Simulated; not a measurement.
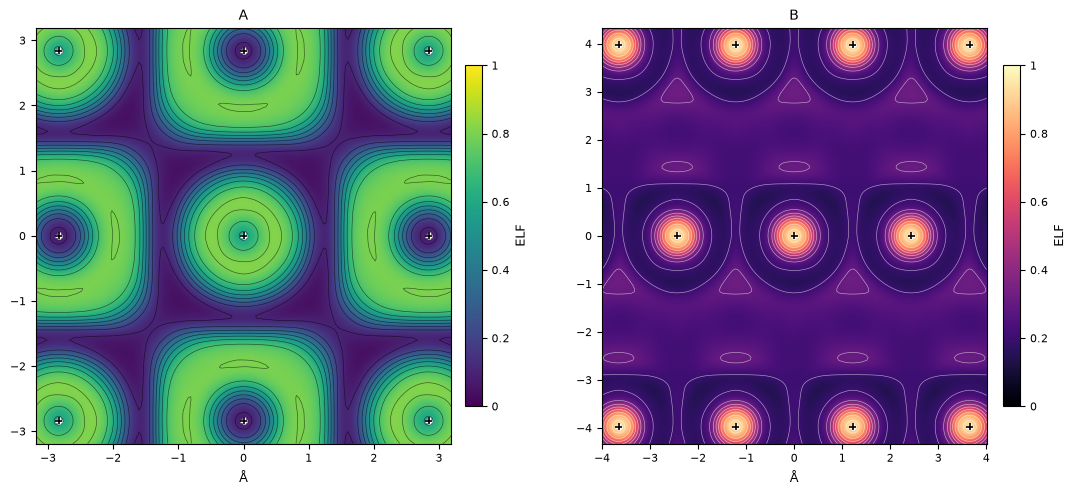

The ELF of 2 systems, each on a plane through atoms (crosses mark nuclei in the plane).

Method: Kohn-Sham DFT of a periodic cell, r2SCAN, built-in PAW.

System 1: Cu, the (001) plane of the conventional cell. Space group Cmcm; a structure from a database of computed crystals, not necessarily the ambient phase.

```
Cu
1.0
     2.43693    0.00000    0.00000
     0.00000    7.95276    0.00000
     0.00000    0.00000    2.47550
Cu
4
Direct
  0.00000 0.13387 0.75000
  0.50000 0.63387 0.75000
  0.00000 0.86613 0.25000
  0.50000 0.36613 0.25000
```

System 2: YbSe, the (100) plane of the conventional cell. Space group Fm-3m; computed pressure about 5 GPa in this cell; no Hubbard U on the f states and no spin–orbit coupling; the program warned that a starting moment wasn't kept; spin-polarised, but the moments vanished.

> Match each panel to its system.

Panel A is system 2, YbSe: the plane holds Yb and Se. Yb–Se (2.84 Å): the ELF is about 0.25 at the midpoint; no localised pair shows between them. Panel B is system 1, Cu: the plane holds Cu. Cu–Cu (2.44 Å): the ELF is about 0.20 at the midpoint: no shared electron pair shows on this line.

Wall times with 2 atoms in the input: r2SCAN band structure, 4.1 s on 2 threads of Arm Neoverse V2; r2SCAN cell relaxation, 28 s on 2 threads of Intel Xeon 6975P-C (Granite Rapids). The times give a sense of scale, and aren't a controlled comparison. The hosts were shared, so the times are rough. The program was a development build.
